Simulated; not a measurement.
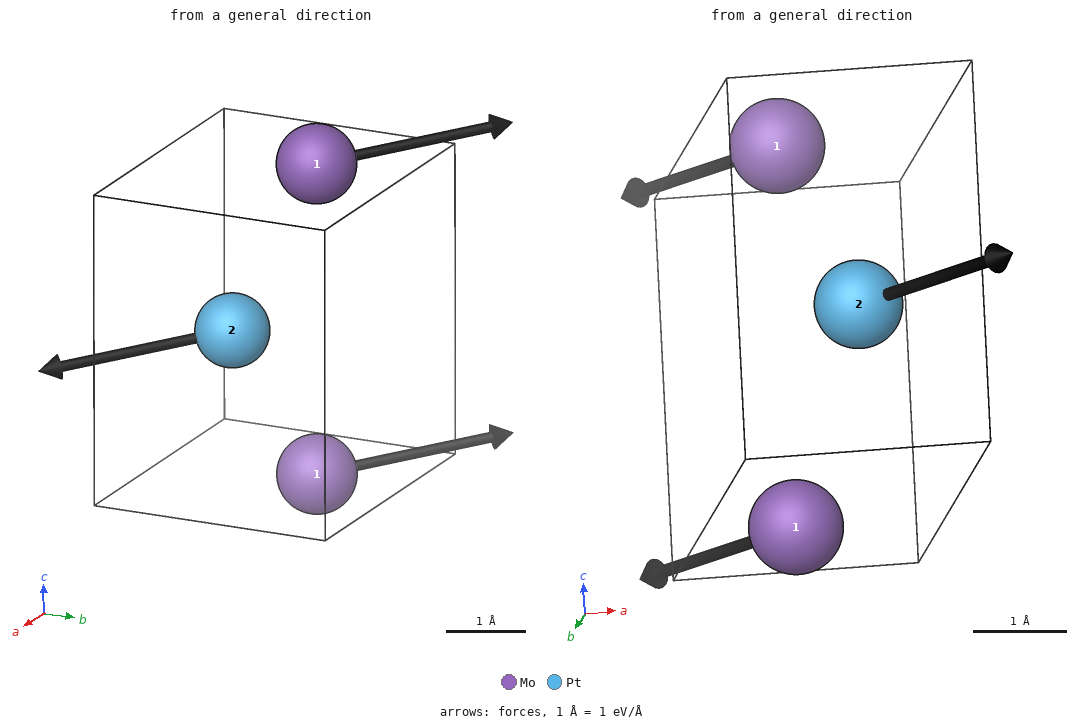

Drawn in the spheres-only manner and seen from two general directions. Thin lines show the cell (the run's own, in a reduced setting), with boundary atoms drawn in all their periodic places. The arrows are the computed forces on the atoms.

System: MoPt. All computed values are from DFT PBEsol, scalar-relativistic, plane waves, PAW. Settings: plane-wave cutoff 420 eV, k-points about 0.18 Å⁻¹ apart, Gaussian smearing of 0.1 eV, no spin polarisation.

Q: Could this be the end point of a relaxation?

A: No. The atoms still feel forces of up to about 2.1 eV/Å, far above a usual threshold of 0.01 to 0.03 eV/Å.

Q: Which atom feels the largest force?

A: Mo1 and Pt2, about 2.1 eV/Å.

The cell started as a structure listed in the Materials Project. The cell was then strained or its atoms displaced on purpose. It was the input of a calculation with the program.

Timing: the PBEsol single point behind this (2 atoms in its input) took 2.3 min on one thread (processor not recorded). The command was `dft run input.yaml --threads 1 --pin off --max-ram 1331MiB --backend cpu --events-out ev --progress --plain --runs-dir out`. The program was a development build.
